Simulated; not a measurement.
# TiAl: one change and its effect

System: TiAl (P1, 2 atoms in the cell).
Method of run A: DFT PBEsol, scalar-relativistic, plane waves, PAW, no spin polarisation.

The structure derives from a Materials Project entry. Text and figures count atoms from 1; the logs count them from 0 in places.

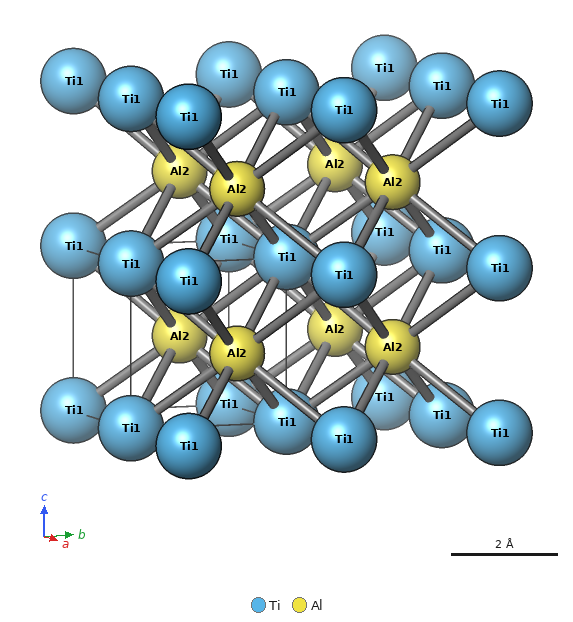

Fig. 1: The input geometry (ball-and-stick view of the cell of the calculation, repeated 2 × 2 × 2, seen slightly off an axis; atoms are numbered from 1 in the order of the input).

## The input, run A
```yaml
crystal:
  lattice:
    - [3.1564740774, 0.0, 0.0]
    - [0.0, 3.1564740774, 0.0]
    - [0.0, 0.0, 3.1564740774]
  atoms:
    - { symbol: Ti, position: [0.0399366366, -0.0135573427, 0.0107988551] }
    - { symbol: Al, position: [0.4600633634, 0.5135573427, 0.4892011449] }
basis:
  ecutwfc: 420
kpoints:
  mp_grid: { grid: [10, 10, 10] }
hamiltonian:
  xc: pbesol
scf:
  occupations: { method: gaussian, width: 0.15 }
output:
  forces: true
  stress: true
  eigenvalues: true
```

Command:
```bash
dft run input.yaml --threads 1 --pin off --max-ram 2560MiB --backend cpu --events-out ev --progress --plain --runs-dir out
```

Hardware: 1 thread of Intel Xeon (Granite Rapids), 192 GiB of memory available, shared host.

## Output, shortened to warnings, some set-up lines, iterations and results (run A)
```
Basis set: ecut = 420 eV, 619 PW (Γ), exchange–correlation on 48×48×48 points (8 copies of the dense FFT grid, shifted against one another)
Symmetry: 1 space group operations
k-points: 504 of 1000 (time reversal used)
Initial density: superposition of atomic densities (neutral atoms: chi_scale 0, normalization atom), corrected by the library's trained network
[...]
SCF iter   1: F=—  HF=-2998.748920 eV  |F-HF|=—  |Δ(HF+E_count)|=         —  Δρ=5.07e-3  dr2=1.16e-2  ethr=1.77e-3  ⟨swp⟩=5.0  Hψ=31284  notcnv=0
SCF iter   2: F=—  HF=-2998.747109 eV  |F-HF|=—  |Δ(HF+E_count)|=   1.81e-3  Δρ=3.49e-3  dr2=6.71e-3  ethr=7.76e-5  ⟨swp⟩=1.0  Hψ=10080  notcnv=0
SCF iter   3: F=—  HF=-2998.745323 eV  |F-HF|=—  |Δ(HF+E_count)|=   1.79e-3  Δρ=5.52e-4  dr2=6.26e-5  ethr=4.48e-5  ⟨swp⟩=2.1  Hψ=7533  notcnv=0
SCF iter   4: F=—  HF=-2998.745306 eV  |F-HF|=—  |Δ(HF+E_count)|=   1.71e-5  Δρ=1.48e-4  dr2=5.07e-6  ethr=4.17e-7  ⟨swp⟩=2.3  Hψ=9481  notcnv=0
SCF iter   5: F=—  HF=-2998.745304 eV  |F-HF|=—  |Δ(HF+E_count)|=   1.86e-6  Δρ=3.63e-5  dr2=3.38e-7  ethr=3.38e-8  ⟨swp⟩=2.3  Hψ=8515  notcnv=0
SCF iter   6: F=-2998.745304 eV  HF=-2998.745304 eV  |F-HF|=5.66e-10  |Δ(HF+E_count)|=   1.11e-7  Δρ=4.48e-6  dr2=3.88e-9  ethr=6.67e-10  ⟨swp⟩=5.2  Hψ=26159  notcnv=0
SCF 1 converged in 6 iterations: F = -2998.745304 eV  dr2 = 3.88e-9
SCF converged after 6 iterations
Free energy (F): -2998.745304 eV
Harris-Foulkes:  -2998.745304 eV  (|F-HF|=5.66e-10)
Internal energy: -2998.717418 eV  (E = F + TS)
E sigma→0 (E₀):  -2998.731361 eV
Entropy (-TS):   -0.027886 eV (-13.943 meV/atom)
Fermi energy:    11.588192 eV
--- Per-component energies (eV) ---
  E_band       = -158.381291
  E_kinetic    = 297.958211
  E_local      = -1016.571422  (includes V_loc(G=0)·N_el)
  E_nonlocal   = 21.085637
  E_hartree    = 433.192565
  E_xc         = -137.089103
  E_vxc        = -151.928118  (∫ρ·V_xc dr)
  E_paw        = -1478.156141  (= ΣΔE_a)
  E_vpaw       = -175.309509  (= ΣTr[D̂ρ^β])
  E_aug_tail   = 0.000108  (compensation charges beyond the density's cutoff)
  E_ewald      = -1119.295796
  E_core_change = 0.158523  (= ΣΔE_core)
  E_smearing   = -0.027886  (= −TS)
  E_closure    = -0.000000  (closes the sum)
  Σ components = -2998.745304   (vs F -2998.745304, Δ=0.00e0)
--- Forces (eV/Å), atoms counted from 1 ---
  atom   1  Ti    -1.69183378     0.65053410    -0.52127760
  atom   2  Al     1.69181884    -0.65052291     0.52126899
  max |Σ_I F_I| component: 1.49e-5 eV/Å
--- Stress (GPa, compression-positive) ---
        1.165386      -1.819757       1.459951
       -1.819756       4.073748      -0.571936
        1.459950      -0.571936       4.221720
  P = ⅓ Tr σ = 3.1536 GPa (31.536 kbar)
```

The input of run B differs as follows (lines with − go, lines with + come):
```diff
-  mp_grid: { grid: [10, 10, 10] }
+  mp_grid: { grid: [3, 3, 3] }
```

How does run B compare with run A?

The free energy of run B is 1.0 meV per atom lower, which measures how much it depends on this numerical setting. The pressure goes from 3.15 to 3.39 GPa. The largest force goes from 1.886 to 1.926 eV/Å. The number of SCF iterations is the same. The irreducible k-points go from 504 to 14.

## Output, shortened to warnings, some set-up lines, iterations and results (run B)
```
Basis set: ecut = 420 eV, 619 PW (Γ), exchange–correlation on 48×48×48 points (8 copies of the dense FFT grid, shifted against one another)
Symmetry: 1 space group operations
k-points: 14 of 27 (time reversal used)
Initial density: superposition of atomic densities (neutral atoms: chi_scale 0, normalization atom), corrected by the library's trained network
[...]
SCF iter   1: F=—  HF=-2998.749415 eV  |F-HF|=—  |Δ(HF+E_count)|=         —  Δρ=6.10e-3  dr2=6.14e-3  ethr=1.77e-3  ⟨swp⟩=5.0  Hψ=873  notcnv=0
SCF iter   2: F=—  HF=-2998.747397 eV  |F-HF|=—  |Δ(HF+E_count)|=   2.02e-3  Δρ=2.71e-3  dr2=9.42e-4  ethr=4.09e-5  ⟨swp⟩=1.1  Hψ=284  notcnv=0
SCF iter   3: F=—  HF=-2998.747219 eV  |F-HF|=—  |Δ(HF+E_count)|=   1.78e-4  Δρ=3.80e-4  dr2=1.84e-5  ethr=6.28e-6  ⟨swp⟩=2.4  Hψ=209  notcnv=0
SCF iter   4: F=—  HF=-2998.747221 eV  |F-HF|=—  |Δ(HF+E_count)|=   1.86e-6  Δρ=7.90e-5  dr2=1.10e-6  ethr=1.23e-7  ⟨swp⟩=2.5  Hψ=252  notcnv=0
SCF iter   5: F=-2998.747220 eV  HF=-2998.747220 eV  |F-HF|=1.15e-8  |Δ(HF+E_count)|=   2.26e-7  Δρ=1.16e-5  dr2=2.30e-8  ethr=7.37e-9  ⟨swp⟩=2.1  Hψ=222  notcnv=0
SCF iter   6: F=-2998.747220 eV  HF=-2998.747220 eV  |F-HF|=1.77e-11  |Δ(HF+E_count)|=   5.14e-9  Δρ=9.39e-7  dr2=8.85e-11  ethr=1.54e-10  ⟨swp⟩=2.2  Hψ=537  notcnv=0
SCF 1 converged in 6 iterations: F = -2998.747220 eV  dr2 = 8.85e-11
SCF converged after 6 iterations
Free energy (F): -2998.747220 eV
Harris-Foulkes:  -2998.747220 eV  (|F-HF|=1.77e-11)
Internal energy: -2998.727305 eV  (E = F + TS)
E sigma→0 (E₀):  -2998.737263 eV
Entropy (-TS):   -0.019916 eV (-9.958 meV/atom)
Fermi energy:    11.690261 eV
--- Per-component energies (eV) ---
  E_band       = -159.102380
  E_kinetic    = 297.735078
  E_local      = -1015.486399  (includes V_loc(G=0)·N_el)
  E_nonlocal   = 20.922441
  E_hartree    = 432.370201
  E_xc         = -137.080721
  E_vxc        = -151.914499  (∫ρ·V_xc dr)
  E_paw        = -1478.050740  (= ΣΔE_a)
  E_vpaw       = -175.099485  (= ΣTr[D̂ρ^β])
  E_aug_tail   = 0.000108  (compensation charges beyond the density's cutoff)
  E_ewald      = -1119.295796
  E_core_change = 0.158523  (= ΣΔE_core)
  E_smearing   = -0.019916  (= −TS)
  E_closure    = 0.000000  (closes the sum)
  Σ components = -2998.747220   (vs F -2998.747220, Δ=0.00e0)
--- Forces (eV/Å), atoms counted from 1 ---
  atom   1  Ti    -1.74084760     0.64317634    -0.51427482
  atom   2  Al     1.74084365    -0.64317471     0.51427340
  max |Σ_I F_I| component: 3.95e-6 eV/Å
--- Stress (GPa, compression-positive) ---
        2.543463      -1.841558       1.476730
       -1.841557       3.795303      -0.580305
        1.476730      -0.580305       3.840604
  P = ⅓ Tr σ = 3.3931 GPa (33.931 kbar)
```

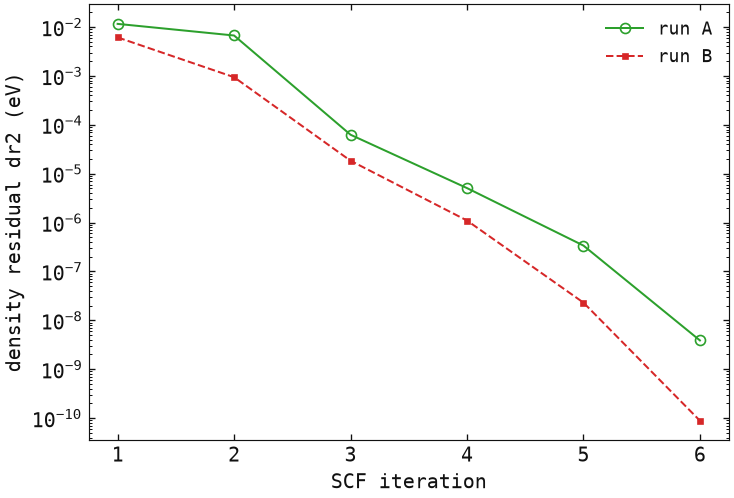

Fig. 2: Convergence of the two runs: density residual dr2 against the SCF iteration. Run A takes 6 iterations in all, and run B takes 6.

## The two runs side by side

| quantity | run A | run B |
| --- | --- | --- |
| outcome | converged | converged |
| free energy per atom (eV) | −1499.3727 | −1499.3736 |
| energy per atom, smearing taken to zero (eV) | −1499.3657 | −1499.3686 |
| gap on the mesh (eV) | 0.00 | 0.00 |
| pressure (GPa) | 3.15 | 3.39 |
| largest force (eV/Å) | 1.886 | 1.926 |
| SCF iterations | 6 | 6 |
| irreducible k-points | 504 | 14 |
| plane waves at Γ | 619 | 619 |
| wall time (shared host) | 7.5 s | 0.51 s |

For run B: These settings are looser than, or depart from, a standard set-up, so the numbers are not reference values for this system.
